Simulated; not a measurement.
**Sn$_{2}$S$_{3}$: single-point calculation (part 2 of 2)**

The same run, continued: Sn$_{2}$S$_{3}$ (slab, 10 atoms in the cell); DFT PBEsol, scalar-relativistic, plane waves, PAW, spin-polarised; cutoff 420 eV, 7×5×1 k-mesh, Gaussian smearing of 0.05 eV, collinear spins. The structure derives from an entry of the Crystallography Open Database. It belongs to a series of runs on one base structure; here: spin: collinear.

Geometry of the input (Å; fractional positions):
```
3.6513  0.0000  0.0000
0.0000  6.0589  0.0000
0.0000  0.0000  24.4864
Sn 0.5000  0.0000  0.3063
S  0.0000  0.2432  0.3493
S  0.5000  0.7568  0.3924
Sn 0.0000  0.0000  0.4354
S  0.5000  0.2432  0.4785
S  0.0000  0.7568  0.5215
Sn 0.5000  0.0000  0.5646
S  0.0000  0.2432  0.6076
S  0.5000  0.7568  0.6507
Sn 0.0000  0.0000  0.6937
```

```
WARN: the starting moments were not kept: the SCF closed with an absolute magnetisation of 1.8e-5 μB, where they sum to 2 μB in size (2 sites). That is at most 0.1 of that sum. Measured as dr2_m measures the in/out step, that magnetisation stands 1.2e-11 eV from none, at or under the dr2_threshold of 1.0e-7 eV: it is no larger than a step whose dr2_m would equal this threshold. The system may hold no moment; this SCF shows only that its start led to no more than that. To try another start: raise the starting moments (crystal.atoms[].spin, magnetization.per_species, magnetization.initial_magnetization, or on a non-collinear deck that types none of these the spinor_matrix: blocks that start its atoms; where the total moment is fixed, keep their sum and leave initial_magnetization as it is; typed ones take the place of any that the run laid by itself, positive ones on a crystal's lanthanoids without a Hubbard term where scf.initial_density.shell_occupations: [] is typed) or, if the notice of its spin-set hold's release reads "site moments contracting" or "site moments show no strong build", lengthen the hold (scf.mixing.spin_hold: { on: { confirm: 4 } }). Each may lead to a state that holds a moment. A second SCF, from the converged charge density, with the starting moments and any scf.initial_density.shell_occupations laid on it anew, would have followed, and was not run: the deck does not ask for one (magnetization.retry_lost_moments is false, the default). To let it run, set magnetization.retry_lost_moments: true and run the deck again, where that key's refused combinations let it; where memory then withholds it, that run's warning says so.
WARN: The output density's exchange-correlation potential varies sharply where the density is thin. Do not read a vacuum level from v_tot or v_xc, or from such a field of the output density. On a cell that repeats whose density bears no net charge and no dipole along the vacuum's axis use v_es (v_loc + v_h of the components); under efield.dipole_correction with no amplitude use v_es + v_field, which holds any external_charges[].barrier, or the levels of the report's work_function block, which leave it out; under a non-zero efield.amplitude the vacuum is tilted and has no level; on a cell that repeats and bears such a dipole with no correction it is tilted too, and efield.dipole_correction with no amplitude gives each side of its ramp a level where efield: is served; in a cell that repeats whose density bears a net charge (total_charge, or a fill off its count) it is curved and has none; of a slab under crystal.periodic whose density bears no net charge use v_es, which has a level on each side, short of where the two are joined; of another it falls or rises all the way out and has none; of a slab beside external_charges read slab_vacuum_level instead, which it has where they leave it neutral. The grid or the basis barely resolves most such structure, and the values can differ between equally converged runs; as a rule a tighter scf.convergence.dr2_threshold does not remove it. Where the density itself ripples (under the LDA too) a higher basis.ecutwfc lessens it. The files hold the spikes' plane waves up to the density's cutoff. Files: v_tot_of_output_density and the like, and their columns of v_z.tsv (output.write_potential); v_xc_of_output_density and the like, and their columns of v_comp_z.tsv (output.write_potential_components). Measured: with its Gaussian average of σ = 0.25 Å subtracted twice, the exchange-correlation potential is over 0.1 eV at 693 of the grid points where the equally averaged density (valence and model cores) is under 1e-3 e/Å³, and 0.363 eV at the most among them, at an averaged density of 6.6e-4 e/Å³. The input density's (outcome.potential() and, of a run that writes arrays, v_tot and v_xc) is over 0.1 eV, so measured, at 695 points of its own thin density, 0.363 eV at the most. See output.write_potential in the manual, Limitations
SCF converged after 15 iterations
Magnetization: 0.0000 μB (46.0000 up, 46.0000 down)
Absolute magnetization: 0.0000 μB (∫|ρ↑−ρ↓|, with the PAW one-centre terms)
Spin contamination: 0.0000 ħ² per cell (⟨S²⟩ above its minimum at these occupations)
Per-site moments (μB) at R_I (Å): [(4.394425639113409e-8, 1.0610225335207892), (-2.278469915081867e-6, 1.0610225336250343), (-6.807748016216232e-7, 1.0610225335207892), (1.7126903609297465e-7, 1.0610225335207892), (5.484140783779756e-7, 1.0610225335207888), (5.473332736952319e-7, 1.0610225335207892), (1.69543325258421e-7, 1.0610225335207888), (-6.719739524455954e-7, 1.0610225335207883), (-2.2672735348295745e-6, 1.0610225336250338), (4.141909406628332e-8, 1.0610225335207883)]
Free energy (F): -29112.112652 eV
Harris-Foulkes:  -29112.112652 eV  (|F-HF|=2.91e-11)
Internal energy: -29112.112652 eV  (E = F + TS)
E sigma→0 (E₀):  -29112.112652 eV
Fermi energy:    0.658069 eV
Dipole field:    D = 0.000001 V/Å  (p = 0.000002 e·Å, saw-weighted, corrected)
Work function:   Φ+ = 4.5726 eV   Φ− = 4.5726 eV
Levels:          The Fermi level and band energies are counted from a zero that moves with the ramp; work functions are not
--- Per-component energies (eV) ---
  E_band       = -1087.695927
  E_kinetic    = 1385.842961
  E_local      = -47987.395224  (includes V_loc(G=0)·N_el)
  E_nonlocal   = 54.696223
  E_hartree    = 23913.375155
  E_xc         = -2088.624802
  E_vxc        = -905.586154  (∫ρ·V_xc dr)
  E_paw        = -19774.236135  (= ΣΔE_a)
  E_vpaw       = -1462.004865  (= ΣTr[D̂ρ^β])
  E_aug_tail   = 0.000008  (compensation charges beyond the density's cutoff)
  E_efield     = 0.000000  (sawtooth field / dipole correction)
  E_vefield    = 0.000000  (∫n·V_field dr)
  E_ewald      = 15382.718107
  E_core_change = 1.511055  (= ΣΔE_core)
  E_smearing   = -0.000000  (= −TS)
  E_closure    = -0.000000  (closes the sum)
  Σ components = -29112.112652   (vs F -29112.112652, Δ=0.00e0)
--- Forces (eV/Å), atoms counted from 1 ---
  atom   1  Sn     0.00000000     0.01638552    -0.20399561
  atom   2  S      0.00000000    -0.02905357     0.01585942
  atom   3  S      0.00000000     0.01482078     0.09697945
  atom   4  Sn     0.00000000     0.00379267     0.13572535
  atom   5  S      0.00000000    -0.03614698     0.02076343
  atom   6  S      0.00000000     0.03614687    -0.02076282
  atom   7  Sn     0.00000000    -0.00379275    -0.13572521
  atom   8  S      0.00000000    -0.01482081    -0.09698060
  atom   9  S      0.00000000     0.02905369    -0.01586123
  atom  10  Sn     0.00000000    -0.01638553     0.20399641
  max |Σ_I F_I| component: 1.40e-6 eV/Å
--- Stress (GPa, compression-positive) ---
        0.200205       0.000000       0.000000
        0.000000      -0.035455       0.002037
        0.000000       0.002037       0.253150
  P = ⅓ Tr σ = 0.1393 GPa (1.393 kbar)
--- Band table (eV; the first three rows and the last of 24) ---
  k-point 0 ↑: bands = ["-21.1817", "-21.1407", "-21.1049", "-21.0874", "-21.0790", "-21.0647", "-21.0574", "-21.0455", "-21.0322", "-21.0287", "-20.4423", "-20.4423", "-20.3859", "-20.3859", "-20.3345", "-20.3345", "-20.3204", "-20.3203", "-20.2937", "-20.2937", "-13.7974", "-13.2196", "-12.4959", "-11.8645", "-11.5719", "-11.4522", "-6.9256", "-6.2065", "-5.6727", "-5.6074", "-4.3745", "-3.3809", "-2.8999", "-2.5300", "-2.2860", "-1.9164", "-1.6714", "-1.1203", "-1.0048", "-0.9159", "-0.7040", "-0.4897", "-0.4675", "-0.4418", "-0.4068", "-0.1337", "1.5860", "2.0597", "2.6687", "3.1989", "3.4279", "3.7098", "4.2271", "4.2317", "5.0531", "5.1728", "5.3295"]
  k-point 1 ↑: bands = ["-21.1818", "-21.1407", "-21.1049", "-21.0874", "-21.0790", "-21.0647", "-21.0574", "-21.0455", "-21.0322", "-21.0287", "-20.4423", "-20.4423", "-20.3859", "-20.3859", "-20.3345", "-20.3345", "-20.3204", "-20.3203", "-20.2937", "-20.2937", "-13.7584", "-13.1832", "-12.4670", "-11.9522", "-11.6399", "-11.4867", "-6.9622", "-6.2019", "-5.5046", "-5.4607", "-4.4586", "-3.3734", "-2.6881", "-2.4932", "-2.2387", "-1.8829", "-1.6429", "-1.2456", "-1.1006", "-0.9654", "-0.7379", "-0.6665", "-0.5710", "-0.4442", "-0.4364", "-0.1906", "1.4587", "2.0806", "2.6360", "3.1440", "3.5850", "3.7734", "4.2673", "4.3441", "5.1079", "5.2021", "5.4099"]
  k-point 2 ↑: bands = ["-21.1818", "-21.1407", "-21.1049", "-21.0874", "-21.0790", "-21.0646", "-21.0574", "-21.0455", "-21.0321", "-21.0287", "-20.4423", "-20.4423", "-20.3859", "-20.3859", "-20.3345", "-20.3345", "-20.3204", "-20.3203", "-20.2937", "-20.2937", "-13.6882", "-13.1177", "-12.4155", "-12.0977", "-11.7545", "-11.5478", "-7.0097", "-6.1997", "-5.3448", "-5.0631", "-4.5816", "-3.3953", "-2.4277", "-2.2477", "-1.9194", "-1.8230", "-1.7886", "-1.6040", "-1.2564", "-1.0699", "-1.0079", "-0.8036", "-0.6858", "-0.5226", "-0.5184", "-0.2609", "1.4409", "2.1741", "2.5293", "3.0604", "3.7805", "3.9508", "4.3870", "4.5085", "5.0247", "5.4983", "5.5517"]
  k-point 11 ↓: bands = ["-21.1773", "-21.1734", "-21.1123", "-21.1037", "-21.0741", "-21.0719", "-21.0361", "-21.0349", "-21.0177", "-21.0168", "-20.4242", "-20.4242", "-20.3842", "-20.3842", "-20.3530", "-20.3529", "-20.3253", "-20.3253", "-20.2749", "-20.2749", "-12.3671", "-12.0264", "-11.6604", "-11.6502", "-11.4365", "-11.4032", "-7.2204", "-6.9652", "-6.2310", "-6.1513", "-4.6916", "-4.6148", "-3.9279", "-3.4776", "-3.1732", "-2.6574", "-2.5474", "-2.1238", "-1.9039", "-1.8439", "-1.2071", "-1.0113", "-0.8996", "-0.7862", "-0.5017", "-0.4642", "1.6307", "1.7549", "2.8001", "2.8464", "3.8112", "4.0113", "4.5981", "4.7735", "5.0615", "5.3183", "5.6752"]
--- Löwdin populations: 10 sites ---
  site symbol       q [e]    m [muB]
     0     Sn     13.6074     0.0000
     1      S      6.3112    -0.0000
     2      S      6.3156    -0.0000
     3     Sn     13.2198     0.0000
     4      S      6.2982     0.0000
     5      S      6.2982     0.0000
     6     Sn     13.2198     0.0000
     7      S      6.3156    -0.0000
     8      S      6.3112    -0.0000
     9     Sn     13.6074     0.0000
  spilling = 0.005386 (of n_electrons = 92.000000)
```

### File populations.tsv
```
# site	symbol	l	j	q_up	q_dn
# orbitals = lowdin
# n_electrons = 92.000000
# spilling = 0.005386
0	Sn	0_5S	-	0.892619	0.892619
0	Sn	1_5P	-	0.913343	0.913340
0	Sn	2_4D	-	4.997736	4.997736
1	S	0_3S	-	0.888835	0.888835
1	S	1_3P	-	2.266777	2.266779
2	S	0_3S	-	0.890954	0.890954
2	S	1_3P	-	2.266868	2.266869
3	Sn	0_5S	-	0.616499	0.616498
3	Sn	1_5P	-	0.994539	0.994538
3	Sn	2_4D	-	4.998851	4.998851
4	S	0_3S	-	0.892597	0.892597
4	S	1_3P	-	2.256499	2.256498
5	S	0_3S	-	0.892597	0.892597
5	S	1_3P	-	2.256499	2.256498
6	Sn	0_5S	-	0.616499	0.616498
6	Sn	1_5P	-	0.994539	0.994538
6	Sn	2_4D	-	4.998851	4.998851
7	S	0_3S	-	0.890954	0.890954
7	S	1_3P	-	2.266868	2.266869
8	S	0_3S	-	0.888835	0.888835
8	S	1_3P	-	2.266777	2.266779
9	Sn	0_5S	-	0.892619	0.892619
9	Sn	1_5P	-	0.913342	0.913340
9	Sn	2_4D	-	4.997736	4.997736
```

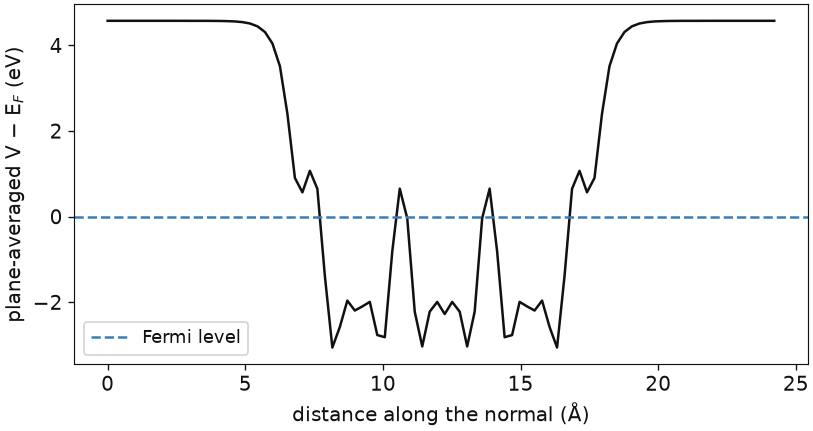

**Figure 1.** Plane average of the electrostatic potential energy of an electron across the cell, from the Fermi level. The vacuum level lies 4.57 eV above the Fermi level.

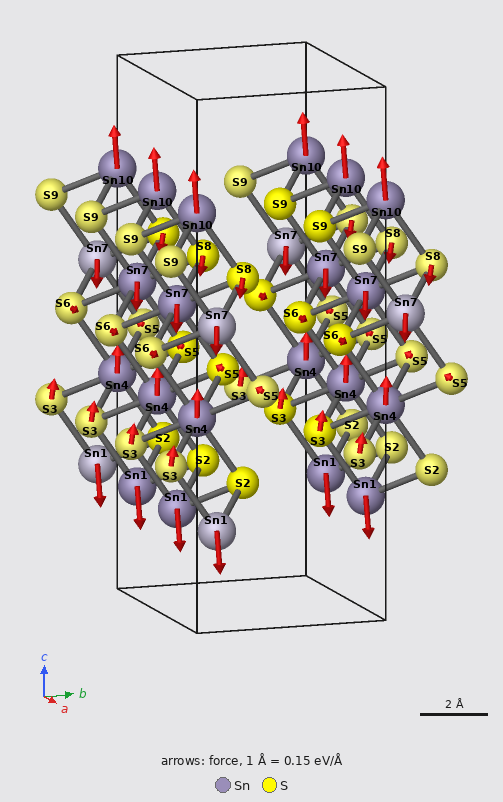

**Figure 2.** Forces on the atoms as red arrows (ball-and-stick view of the 2 × 1 repeat of the cell, with the vacuum cut short, seen slightly off an axis; neighbours outside the cell are drawn fainter; atoms are numbered from 1 in the order of the input). The largest act on Sn1, Sn10 (0.20 eV/Å); Sn4, Sn7 (0.14 eV/Å); S3, S8 (0.10 eV/Å). The geometry is not a stationary point of this energy.

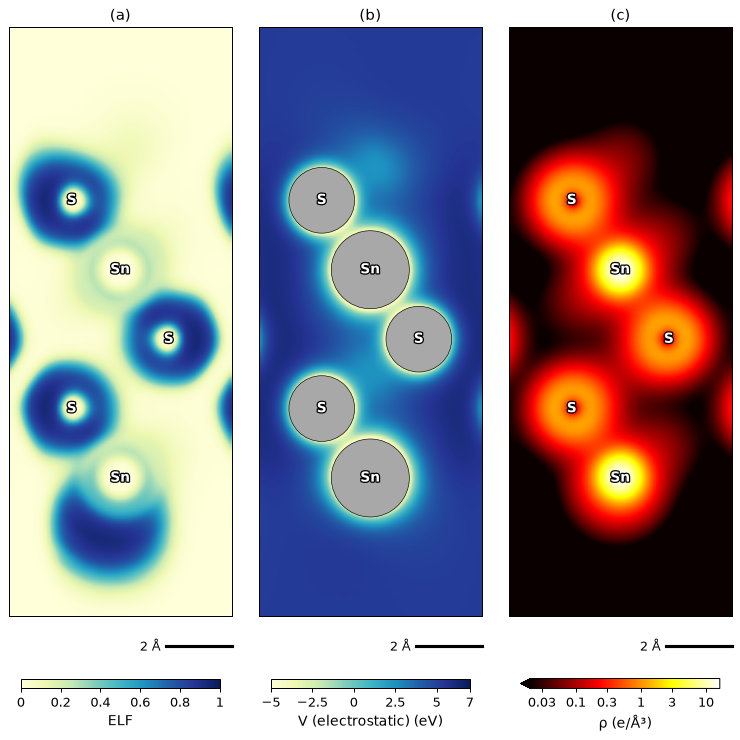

**Figure 3.** (a) ELF; (b) electrostatic potential (local pseudopotential plus Hartree) felt by an electron; (c) valence charge density (pseudo) on the (100) plane of the calculation cell, a cut from vacuum to vacuum. Grey discs, where drawn, cover atomic cores. Sn–S (2.57 Å): the density is about 0.45 e/Å³ at the midpoint; the ELF is about 0.55 at the midpoint. The density dies away to nearly zero in the vacuum. The fields are those of the smooth PAW valence density.

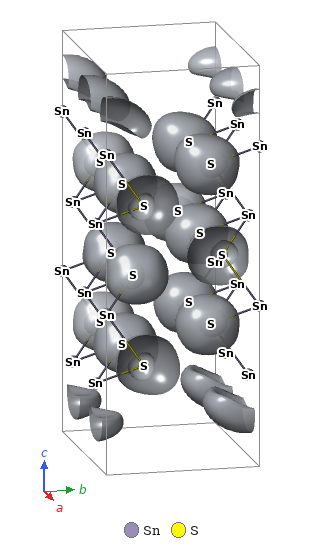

**Figure 4.** Isosurface of the ELF at 0.7 (grey), seen slightly off an axis. Core shells and regions of very low density are left out. Sticks mark near contacts. Counts are for one cell; the picture repeats the cell along the surface.  Values along some short contacts: Sn–S (2.57 Å): the ELF is about 0.55 at the midpoint.

### Results in brief

- outcome: converged
- electrons treated: 92
- free energy: −29112.1127 eV
- vacuum level above the Fermi level, top face: 4.57 eV
- vacuum level above the Fermi level, bottom face: 4.57 eV
- Fermi energy: 0.658 eV
- gap on the k-point mesh: 1.57 eV
- net moment of the cell: 0.00 μB
- integrated absolute moment: 0.00 μB
- work function (upper face): 4.57 eV
- largest force (length of the vector): 0.205 eV/Å
- hardware: 1 thread of Intel Xeon @ 2.50GHz (Skylake/Cascade Lake), 32 GiB of memory available, shared host
- wall time: 2.5 min
- peak memory: 1.1 GiB

The program warns: starting moments were lost or changed; the exchange-correlation potential is rough where the density is thin.
